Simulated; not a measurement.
**C7O16 (charge −4): geometry relaxation (part 3 of 3)**

The same run, continued: C7O16 (defect cell, 23 atoms in the cell, total charge −4); DFT PBE+D3(BJ), scalar-relativistic, plane waves, PAW, no spin polarisation; cutoff 420 eV, 4×4×4 k-mesh, Gaussian smearing of 0.05 eV. The structure derives from a Materials Project entry. It belongs to a series of runs on one base structure; here: C vacancy after atom 1 has jumped, atoms relaxed.

Geometry of the input (Å; fractional positions):
```
-5.5911  5.0267  0.0000
5.5911  5.0267  0.0000
0.0000  -5.0267  -6.7430
C  0.5000  0.0000  0.0000
C  0.0000  0.0000  0.0000
C  0.0000  0.5000  0.0000
C  1.0000  1.0000  0.5000
C  1.0000  0.5000  0.5000
C  0.5000  1.0000  0.5000
C  0.5000  0.5000  0.5000
O  0.6451  0.6451  0.1034
O  0.6451  0.1451  0.1034
O  0.1451  0.6451  0.1034
O  0.1451  0.1451  0.1034
O  0.3549  0.3549  0.8966
O  0.3549  0.8549  0.8966
O  0.8549  0.3549  0.8966
O  0.8549  0.8549  0.8966
O  0.9583  0.9583  0.6034
O  0.9583  0.4583  0.6034
O  0.4583  0.9583  0.6034
O  0.4583  0.4583  0.6034
O  0.0417  0.0417  0.3966
O  0.0417  0.5417  0.3966
O  0.5417  0.0417  0.3966
O  0.5417  0.5417  0.3966
```

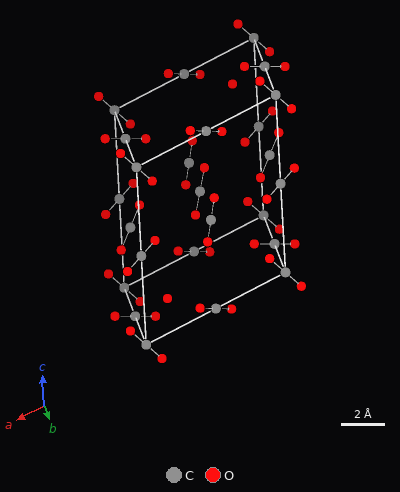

Figure 1. The geometry at step 12 of the log (ball-and-stick view of the cell of the calculation, seen at an oblique angle).

Trajectory as extended XYZ, continued:
```
23
Lattice="-5.5911 5.0267 0.0000 5.5911 5.0267 0.0000 0.0000 -5.0267 -6.7430" Properties=species:S:1:pos:R:3:forces:R:3 step=7 energy=-10811.83936
C    -2.7956    2.5133    0.0000    0.0000   0.0000   0.0000
C     0.0000    0.0000    0.0000    0.0000   0.0000   0.0000
C     2.7956    2.5133    0.0000    0.0000   0.0000   0.0000
C     0.0000    7.5400   -3.3715    0.0000   0.0000   0.0000
C    -2.7956    5.0267   -3.3715    0.0000   0.0000   0.0000
C     2.7956    5.0267   -3.3715    0.0000   0.0000   0.0000
C     0.0000    2.5133   -3.3715    0.0000   0.0000   0.0000
O     0.0000    6.9614   -0.9726    0.0000   0.3879   0.1146
O    -2.8208    3.4527   -0.7079    0.1107  -0.1124   0.1243
O     2.8208    3.4527   -0.7079   -0.1107  -0.1124   0.1243
O     0.0000    0.6189   -1.0065    0.0000  -0.6550   0.6435
O     0.0000   -1.9347   -5.7704    0.0000  -0.3879  -0.1146
O     2.8208    1.5739   -6.0352   -0.1107   0.1124  -0.1243
O    -2.8208    1.5739   -6.0352    0.1107   0.1124  -0.1243
O     0.0000    4.4078   -5.7366    0.0000   0.6550  -0.6435
O     0.0000    6.3773   -3.6791    0.0000   1.0691   0.4987
O    -2.5212    4.0654   -3.9770    0.0391  -0.0351  -0.0101
O     2.5212    4.0654   -3.9770   -0.0391  -0.0351  -0.0101
O     0.0000    1.6296   -4.1434    0.0000   0.2142   0.0981
O     0.0000   -1.3506   -3.0640    0.0000  -1.0691  -0.4987
O     2.5212    0.9613   -2.7660   -0.0391   0.0351   0.0101
O    -2.5212    0.9613   -2.7660    0.0391   0.0351   0.0101
O     0.0000    3.3971   -2.5997    0.0000  -0.2142  -0.0981
23
Lattice="-5.5911 5.0267 0.0000 5.5911 5.0267 0.0000 0.0000 -5.0267 -6.7430" Properties=species:S:1:pos:R:3:forces:R:3 step=8 energy=-10812.10079
C    -2.7956    2.5133    0.0000    0.0000   0.0000   0.0000
C     0.0000    0.0000    0.0000    0.0000   0.0000   0.0000
C     2.7956    2.5133    0.0000    0.0000   0.0000   0.0000
C     0.0000    7.5400   -3.3715    0.0000   0.0000   0.0000
C    -2.7956    5.0267   -3.3715    0.0000   0.0000   0.0000
C     2.7956    5.0267   -3.3715    0.0000   0.0000   0.0000
C     0.0000    2.5133   -3.3715    0.0000   0.0000   0.0000
O     0.0000    7.1446   -0.9052    0.0000   0.3355   0.1078
O    -2.7716    3.4577   -0.7012    0.0987  -0.1010   0.0982
O     2.7716    3.4577   -0.7012   -0.0987  -0.1010   0.0982
O     0.0000    0.5357   -1.0545    0.0000  -0.5439   0.6515
O     0.0000   -2.1180   -5.8378    0.0000  -0.3355  -0.1078
O     2.7716    1.5689   -6.0419   -0.0987   0.1010  -0.0982
O    -2.7716    1.5689   -6.0419    0.0987   0.1010  -0.0982
O     0.0000    4.4910   -5.6885    0.0000   0.5439  -0.6515
O     0.0000    6.3624   -3.5904    0.0000   0.8887   0.3856
O    -2.5125    4.0655   -3.9703    0.0439  -0.1290  -0.0686
O     2.5125    4.0655   -3.9703   -0.0439  -0.1290  -0.0686
O     0.0000    1.6492   -4.1634    0.0000   0.1354   0.0678
O     0.0000   -1.3358   -3.1527    0.0000  -0.8887  -0.3856
O     2.5125    0.9612   -2.7727   -0.0439   0.1290   0.0686
O    -2.5125    0.9612   -2.7727    0.0439   0.1290   0.0686
O     0.0000    3.3775   -2.5796    0.0000  -0.1354  -0.0678
23
Lattice="-5.5911 5.0267 0.0000 5.5911 5.0267 0.0000 0.0000 -5.0267 -6.7430" Properties=species:S:1:pos:R:3:forces:R:3 step=9 energy=-10812.32568
C    -2.7956    2.5133    0.0000    0.0000   0.0000   0.0000
C     0.0000    0.0000    0.0000    0.0000   0.0000   0.0000
C     2.7956    2.5133    0.0000    0.0000   0.0000   0.0000
C     0.0000    7.5400   -3.3715    0.0000   0.0000   0.0000
C    -2.7956    5.0267   -3.3715    0.0000   0.0000   0.0000
C     2.7956    5.0267   -3.3715    0.0000   0.0000   0.0000
C     0.0000    2.5133   -3.3715    0.0000   0.0000   0.0000
O     0.0000    7.3270   -0.8440    0.0000   0.2408   0.0843
O    -2.7146    3.4595   -0.6944    0.0719  -0.0815   0.0688
O     2.7146    3.4595   -0.6944   -0.0719  -0.0815   0.0688
O     0.0000    0.4619   -1.0820    0.0000  -0.1593   0.0178
O     0.0000   -2.3003   -5.8990    0.0000  -0.2408  -0.0843
O     2.7146    1.5672   -6.0487   -0.0719   0.0815  -0.0688
O    -2.7146    1.5672   -6.0487    0.0719   0.0815  -0.0688
O     0.0000    4.5647   -5.6611    0.0000   0.1593  -0.0178
O     0.0000    6.3604   -3.4951    0.0000   0.1522   0.1944
O    -2.5137    4.0605   -3.9669   -0.0179   0.0348   0.0303
O     2.5137    4.0605   -3.9669    0.0179   0.0348   0.0303
O     0.0000    1.6603   -4.1727    0.0000   0.0135  -0.0146
O     0.0000   -1.3337   -3.2480    0.0000  -0.1522  -0.1944
O     2.5137    0.9662   -2.7762    0.0179  -0.0348  -0.0303
O    -2.5137    0.9662   -2.7762   -0.0179  -0.0348  -0.0303
O     0.0000    3.3664   -2.5703    0.0000  -0.0135   0.0146
23
Lattice="-5.5911 5.0267 0.0000 5.5911 5.0267 0.0000 0.0000 -5.0267 -6.7430" Properties=species:S:1:pos:R:3:forces:R:3 step=10 energy=-10812.42335
C    -2.7956    2.5133    0.0000    0.0000   0.0000   0.0000
C     0.0000    0.0000    0.0000    0.0000   0.0000   0.0000
C     2.7956    2.5133    0.0000    0.0000   0.0000   0.0000
C     0.0000    7.5400   -3.3715    0.0000   0.0000   0.0000
C    -2.7956    5.0267   -3.3715    0.0000   0.0000   0.0000
C     2.7956    5.0267   -3.3715    0.0000   0.0000   0.0000
C     0.0000    2.5133   -3.3715    0.0000   0.0000   0.0000
O     0.0000    7.5251   -0.8164    0.0000   0.0687   0.1590
O    -2.6394    3.4317   -0.7201    0.0374  -0.1267   0.1254
O     2.6394    3.4317   -0.7201   -0.0374  -0.1267   0.1254
O     0.0000    0.3828   -1.1187    0.0000  -0.0201   0.2286
O     0.0000   -2.4984   -5.9266    0.0000  -0.0687  -0.1590
O     2.6394    1.5950   -6.0230   -0.0374   0.1267  -0.1254
O    -2.6394    1.5950   -6.0230    0.0374   0.1267  -0.1254
O     0.0000    4.6439   -5.6243    0.0000   0.0201  -0.2286
O     0.0000    6.3529   -3.3866    0.0000   0.4282   0.1134
O    -2.5924    4.0138   -3.9246   -0.0403   0.2937   0.1073
O     2.5924    4.0138   -3.9246    0.0403   0.2937   0.1073
O     0.0000    1.5493   -4.0426    0.0000   0.5250   0.2381
O     0.0000   -1.3262   -3.3564    0.0000  -0.4282  -0.1134
O     2.5924    1.0128   -2.8184    0.0403  -0.2937  -0.1073
O    -2.5924    1.0128   -2.8184   -0.0403  -0.2937  -0.1073
O     0.0000    3.4774   -2.7005    0.0000  -0.5250  -0.2381
23
Lattice="-5.5911 5.0267 0.0000 5.5911 5.0267 0.0000 0.0000 -5.0267 -6.7430" Properties=species:S:1:pos:R:3:forces:R:3 step=11 energy=-10812.42320 accepted=F
C    -2.7956    2.5133    0.0000    0.0000   0.0000   0.0000
C     0.0000    0.0000    0.0000    0.0000   0.0000   0.0000
C     2.7956    2.5133    0.0000    0.0000   0.0000   0.0000
C     0.0000    7.5400   -3.3715    0.0000   0.0000   0.0000
C    -2.7956    5.0267   -3.3715    0.0000   0.0000   0.0000
C     2.7956    5.0267   -3.3715    0.0000   0.0000   0.0000
C     0.0000    2.5133   -3.3715    0.0000   0.0000   0.0000
O     0.0000    7.6368   -0.7120    0.0000   0.0354  -0.2757
O    -2.5440    3.4384   -0.6895   -0.2102  -0.3737   0.2542
O     2.5440    3.4384   -0.6895    0.2102  -0.3737   0.2542
O     0.0000    0.4089   -1.1106    0.0000  -0.2160  -0.0895
O     0.0000   -2.6101   -6.0311    0.0000  -0.0354   0.2757
O     2.5440    1.5883   -6.0535    0.2102   0.3737  -0.2542
O    -2.5440    1.5883   -6.0535   -0.2102   0.3737  -0.2542
O     0.0000    4.6178   -5.6325    0.0000   0.2160   0.0895
O     0.0000    6.3561   -3.2824    0.0000   0.5152  -0.1292
O    -2.5663    4.0557   -3.9844   -0.0268   0.1571   0.1168
O     2.5663    4.0557   -3.9844    0.0268   0.1571   0.1168
O     0.0000    1.6476   -4.1721    0.0000   0.6321   0.6125
O     0.0000   -1.3294   -3.4607    0.0000  -0.5152   0.1292
O     2.5663    0.9710   -2.7587    0.0268  -0.1571  -0.1168
O    -2.5663    0.9710   -2.7587   -0.0268  -0.1571  -0.1168
O     0.0000    3.3790   -2.5709    0.0000  -0.6321  -0.6125
23
Lattice="-5.5911 5.0267 0.0000 5.5911 5.0267 0.0000 0.0000 -5.0267 -6.7430" Properties=species:S:1:pos:R:3:forces:R:3 step=12 energy=-10812.42336
C    -2.7956    2.5133    0.0000    0.0000   0.0000   0.0000
C     0.0000    0.0000    0.0000    0.0000   0.0000   0.0000
C     2.7956    2.5133    0.0000    0.0000   0.0000   0.0000
C     0.0000    7.5400   -3.3715    0.0000   0.0000   0.0000
C    -2.7956    5.0267   -3.3715    0.0000   0.0000   0.0000
C     2.7956    5.0267   -3.3715    0.0000   0.0000   0.0000
C     0.0000    2.5133   -3.3715    0.0000   0.0000   0.0000
O     0.0000    7.5251   -0.8164    0.0000   0.0688   0.1590
O    -2.6394    3.4317   -0.7201    0.0373  -0.1270   0.1255
O     2.6394    3.4317   -0.7201   -0.0373  -0.1270   0.1255
O     0.0000    0.3828   -1.1187    0.0000  -0.0200   0.2285
O     0.0000   -2.4984   -5.9266    0.0000  -0.0688  -0.1590
O     2.6394    1.5950   -6.0230   -0.0373   0.1270  -0.1255
O    -2.6394    1.5950   -6.0230    0.0373   0.1270  -0.1255
O     0.0000    4.6439   -5.6243    0.0000   0.0200  -0.2285
O     0.0000    6.3529   -3.3866    0.0000   0.4286   0.1134
O    -2.5924    4.0138   -3.9246   -0.0403   0.2940   0.1075
O     2.5924    4.0138   -3.9246    0.0403   0.2940   0.1075
O     0.0000    1.5493   -4.0426    0.0000   0.5253   0.2383
O     0.0000   -1.3262   -3.3564    0.0000  -0.4286  -0.1134
O     2.5924    1.0128   -2.8184    0.0403  -0.2940  -0.1075
O    -2.5924    1.0128   -2.8184   -0.0403  -0.2940  -0.1075
O     0.0000    3.4774   -2.7005    0.0000  -0.5253  -0.2383
23
Lattice="-5.5911 5.0267 0.0000 5.5911 5.0267 0.0000 0.0000 -5.0267 -6.7430" Properties=species:S:1:pos:R:3:forces:R:3 step=13 energy=-10812.42328 accepted=F
C    -2.7956    2.5133    0.0000    0.0000   0.0000   0.0000
C     0.0000    0.0000    0.0000    0.0000   0.0000   0.0000
C     2.7956    2.5133    0.0000    0.0000   0.0000   0.0000
C     0.0000    7.5400   -3.3715    0.0000   0.0000   0.0000
C    -2.7956    5.0267   -3.3715    0.0000   0.0000   0.0000
C     2.7956    5.0267   -3.3715    0.0000   0.0000   0.0000
C     0.0000    2.5133   -3.3715    0.0000   0.0000   0.0000
O     0.0000    7.6368   -0.7120    0.0000   0.0354  -0.2753
O    -2.5441    3.4383   -0.6896   -0.2098  -0.3727   0.2537
O     2.5441    3.4383   -0.6896    0.2098  -0.3727   0.2537
O     0.0000    0.4089   -1.1106    0.0000  -0.2160  -0.0897
O     0.0000   -2.6102   -6.0310    0.0000  -0.0354   0.2753
O     2.5441    1.5884   -6.0534    0.2098   0.3727  -0.2537
O    -2.5441    1.5884   -6.0534   -0.2098   0.3727  -0.2537
O     0.0000    4.6178   -5.6325    0.0000   0.2160   0.0897
O     0.0000    6.3561   -3.2824    0.0000   0.5131  -0.1289
O    -2.5662    4.0557   -3.9843   -0.0271   0.1578   0.1171
O     2.5662    4.0557   -3.9843    0.0271   0.1578   0.1171
O     0.0000    1.6476   -4.1721    0.0000   0.6321   0.6122
O     0.0000   -1.3294   -3.4607    0.0000  -0.5131   0.1289
O     2.5662    0.9710   -2.7587    0.0271  -0.1578  -0.1171
O    -2.5662    0.9710   -2.7587   -0.0271  -0.1578  -0.1171
O     0.0000    3.3791   -2.5710    0.0000  -0.6321  -0.6122
23
Lattice="-5.5911 5.0267 0.0000 5.5911 5.0267 0.0000 0.0000 -5.0267 -6.7430" Properties=species:S:1:pos:R:3:forces:R:3 step=14 energy=-10812.47190
C    -2.7956    2.5133    0.0000    0.0000   0.0000   0.0000
C     0.0000    0.0000    0.0000    0.0000   0.0000   0.0000
C     2.7956    2.5133    0.0000    0.0000   0.0000   0.0000
C     0.0000    7.5400   -3.3715    0.0000   0.0000   0.0000
C    -2.7956    5.0267   -3.3715    0.0000   0.0000   0.0000
C     2.7956    5.0267   -3.3715    0.0000   0.0000   0.0000
C     0.0000    2.5133   -3.3715    0.0000   0.0000   0.0000
O     0.0000    7.5921   -0.7812    0.0000  -0.0077   0.0471
O    -2.6192    3.4353   -0.7077    0.0390   0.0008   0.0102
O     2.6192    3.4353   -0.7077   -0.0390   0.0008   0.0102
O     0.0000    0.3785   -1.1187    0.0000   0.0410  -0.0534
O     0.0000   -2.5655   -5.9618    0.0000   0.0077  -0.0471
O     2.6192    1.5914   -6.0354   -0.0390  -0.0008  -0.0102
O    -2.6192    1.5914   -6.0354    0.0390  -0.0008  -0.0102
O     0.0000    4.6482   -5.6244    0.0000  -0.0410   0.0534
O     0.0000    6.3581   -3.3413    0.0000   0.0471   0.0471
O    -2.5749    4.0366   -3.9524    0.0054   0.0330   0.0020
O     2.5749    4.0366   -3.9524   -0.0054   0.0330   0.0020
O     0.0000    1.5998   -4.1037    0.0000   0.1469   0.0571
O     0.0000   -1.3314   -3.4018    0.0000  -0.0471  -0.0471
O     2.5749    0.9901   -2.7906   -0.0054  -0.0330  -0.0020
O    -2.5749    0.9901   -2.7906    0.0054  -0.0330  -0.0020
O     0.0000    3.4269   -2.6393    0.0000  -0.1469  -0.0571
23
Lattice="-5.5911 5.0267 0.0000 5.5911 5.0267 0.0000 0.0000 -5.0267 -6.7430" Properties=species:S:1:pos:R:3:forces:R:3 step=15 energy=-10812.48003
C    -2.7956    2.5133    0.0000    0.0000   0.0000   0.0000
C     0.0000    0.0000    0.0000    0.0000   0.0000   0.0000
C     2.7956    2.5133    0.0000    0.0000   0.0000   0.0000
C     0.0000    7.5400   -3.3715    0.0000   0.0000   0.0000
C    -2.7956    5.0267   -3.3715    0.0000   0.0000   0.0000
C     2.7956    5.0267   -3.3715    0.0000   0.0000   0.0000
C     0.0000    2.5133   -3.3715    0.0000   0.0000   0.0000
O     0.0000    7.6064   -0.7866    0.0000   0.0065   0.0005
O    -2.5919    3.4313   -0.7053   -0.0045   0.0015   0.0035
O     2.5919    3.4313   -0.7053    0.0045   0.0015   0.0035
O     0.0000    0.3846   -1.1176    0.0000   0.0066  -0.0041
O     0.0000   -2.5798   -5.9564    0.0000  -0.0065  -0.0005
O     2.5919    1.5953   -6.0377    0.0045  -0.0015  -0.0035
O    -2.5919    1.5953   -6.0377   -0.0045  -0.0015  -0.0035
O     0.0000    4.6421   -5.6255    0.0000  -0.0066   0.0041
O     0.0000    6.3583   -3.3246    0.0000   0.0057   0.0169
O    -2.5360    4.0536   -3.9649   -0.0083   0.0166   0.0144
O     2.5360    4.0536   -3.9649    0.0083   0.0166   0.0144
O     0.0000    1.6662   -4.1785    0.0000   0.0170   0.0281
O     0.0000   -1.3316   -3.4184    0.0000  -0.0057  -0.0169
O     2.5360    0.9731   -2.7782    0.0083  -0.0166  -0.0144
O    -2.5360    0.9731   -2.7782   -0.0083  -0.0166  -0.0144
O     0.0000    3.3605   -2.5645    0.0000  -0.0170  -0.0281
23
Lattice="-5.5911 5.0267 0.0000 5.5911 5.0267 0.0000 0.0000 -5.0267 -6.7430" Properties=species:S:1:pos:R:3:forces:R:3 step=16 energy=-10812.48055
C    -2.7956    2.5133    0.0000    0.0000   0.0000   0.0000
C     0.0000    0.0000    0.0000    0.0000   0.0000   0.0000
C     2.7956    2.5133    0.0000    0.0000   0.0000   0.0000
C     0.0000    7.5400   -3.3715    0.0000   0.0000   0.0000
C    -2.7956    5.0267   -3.3715    0.0000   0.0000   0.0000
C     2.7956    5.0267   -3.3715    0.0000   0.0000   0.0000
C     0.0000    2.5133   -3.3715    0.0000   0.0000   0.0000
O     0.0000    7.6132   -0.7849    0.0000   0.0012  -0.0008
O    -2.5936    3.4370   -0.6984   -0.0005   0.0001   0.0012
O     2.5936    3.4370   -0.6984    0.0005   0.0001   0.0012
O     0.0000    0.3851   -1.1178    0.0000   0.0002   0.0014
O     0.0000   -2.5865   -5.9582    0.0000  -0.0012   0.0008
O     2.5936    1.5897   -6.0447    0.0005  -0.0001  -0.0012
O    -2.5936    1.5897   -6.0447   -0.0005  -0.0001  -0.0012
O     0.0000    4.6415   -5.6253    0.0000  -0.0002  -0.0014
O     0.0000    6.3587   -3.3179    0.0000  -0.0020   0.0016
O    -2.5420    4.0494   -3.9600   -0.0001  -0.0027  -0.0013
O     2.5420    4.0494   -3.9600    0.0001  -0.0027  -0.0013
O     0.0000    1.6578   -4.1691    0.0000   0.0029   0.0041
O     0.0000   -1.3321   -3.4252    0.0000   0.0020  -0.0016
O     2.5420    0.9773   -2.7830    0.0001   0.0027   0.0013
O    -2.5420    0.9773   -2.7830   -0.0001   0.0027   0.0013
O     0.0000    3.3689   -2.5740    0.0000  -0.0029  -0.0041
```

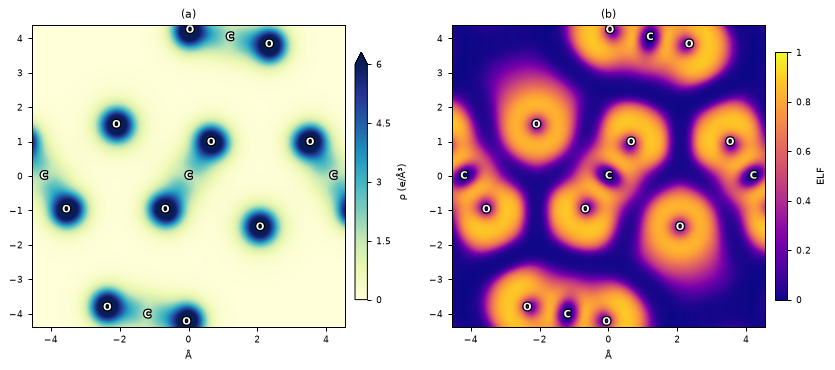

Figure 2. (a) valence pseudo-density; (b) electron localisation function on the (11̄0) plane of the calculation cell. The section cuts through C and O sites. C–O (1.18 Å): the density is about 3.5 e/Å³ at the midpoint; the ELF peaks at about 0.80 between the atoms (inside overlapping PAW spheres, so only a guide) (a double or triple bond). Away from the nuclei the density in this plane falls to 0.003 e/Å³ at its lowest. In a PAW calculation such maps are meaningful between the atoms, not at the nuclei.

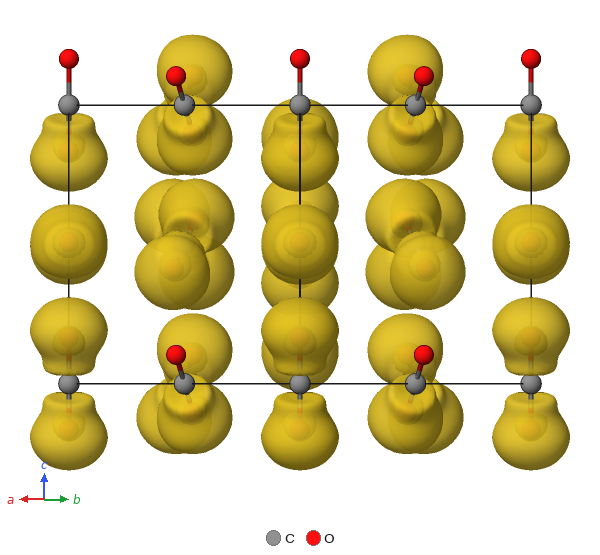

Figure 3. Isosurface of the electron localisation function at 0.7 (yellow), seen along [110]. Core shells and regions of very low density are left out. Sticks mark near contacts. The outline is the calculation cell. Along the contacts the grid gives the following. C–O (1.17 Å): the ELF peaks at about 0.85 between the atoms (inside overlapping PAW spheres, so only a guide); a multiple bond by its length, whose ELF region spreads away from the axis.

Summary:

```tsv
quantity	value
outcome	converged
electrons treated	128
free energy	−10812.4806 eV
Fermi energy	3.355 eV
gap on the k-point mesh	none (metallic)
pressure	−1.95 GPa
final volume	379.02 Å³
largest force (length of the vector) at the end	0.005 eV/Å
hardware	4 threads of Arm Neoverse V1, 24 GiB of memory available, shared host
wall time	5.9 min (CPU time 23 min)
peak memory	1.4 GiB
```

Notes:

Warnings of the run: the SCF threshold is looser than advised for the printed stress.
